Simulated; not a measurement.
Read the following structure.

```
Mg O
1.0
     3.01956    0.00000    0.00000
    -1.50978    2.61501    0.00000
     0.00000    0.00000   16.29275
Mg O
6 6
Direct
  0.33333 0.66667 0.03783
  0.00000 0.00000 0.79444
  0.66667 0.33333 0.18915
  0.33333 0.66667 0.49180
  0.00000 0.00000 0.34048
  0.66667 0.33333 0.64312
  0.33333 0.66667 0.26481
  0.00000 0.00000 0.11349
  0.66667 0.33333 0.41614
  0.33333 0.66667 0.71878
  0.00000 0.00000 0.56746
  0.66667 0.33333 0.87010
```

> Describe what this structure looks like.

The solid is MgO. The lattice is primitive hexagonal and the space group P3m1 (No. 156). Content of the cell: 6 Mg, 6 O (Z = 6). Counting contacts within bonding distance, the coordination numbers are Mg 3 to 6 (mean 5.5) and O 3 to 6 (mean 5.5). The contacts within bonding distance build MgO layers parallel to (001).

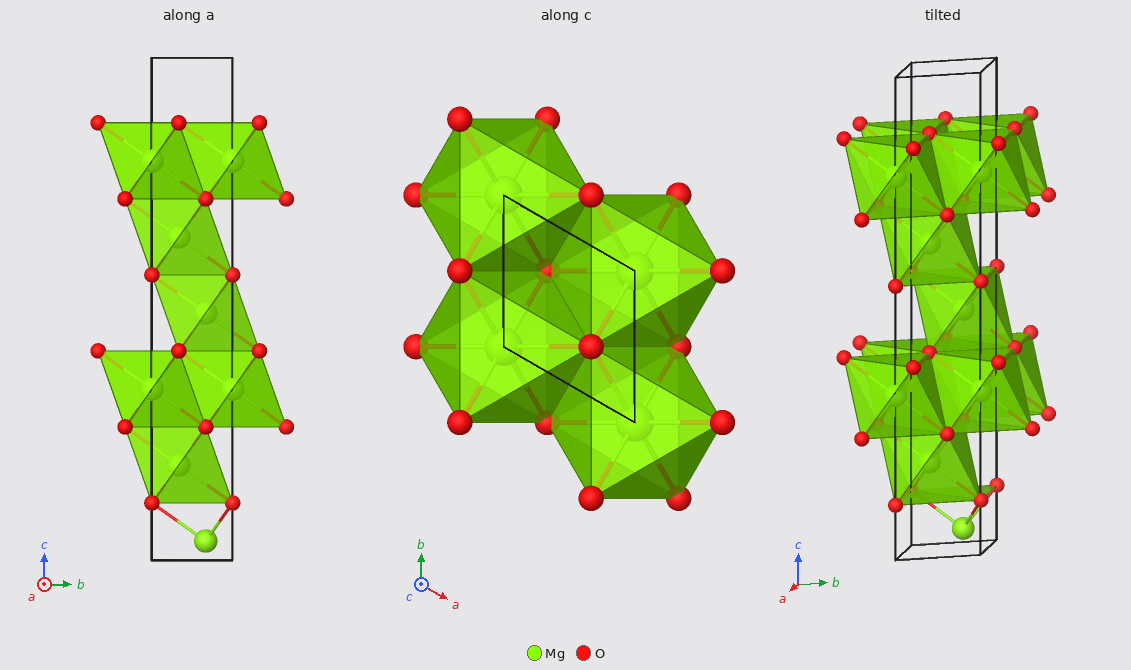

The figure gives a polyhedral picture of the atoms, viewed along the a axis, along the c axis and slightly off an axis. The lines enclose the conventional unit cell; boundary atoms appear with their images. Some neighbours outside the box are added.

The model was built from a measured structure from the Crystallography Open Database. The crystal was then opened or pressed together across a cut. The program was used for an electronic-structure calculation on it.

At this level of theory the run's own cell isn't at rest (stretched, at -6 GPa and force components up to 1.0 eV/Å), so its distances can differ from those at equilibrium, the more so the softer the solid.

Cost: the PBEsol single point behind this (12 atoms in its input) needed 4.5 s of wall time on 2 threads of Intel Xeon 6975P-C (Granite Rapids), with a peak memory of 0.46 GiB. Launch command: `dft run input.yaml --threads 2 --pin off --max-ram 5120MiB --backend cpu --events-out ev --progress --plain --runs-dir out`. The host was shared, so the time is rough. The program was a development build.
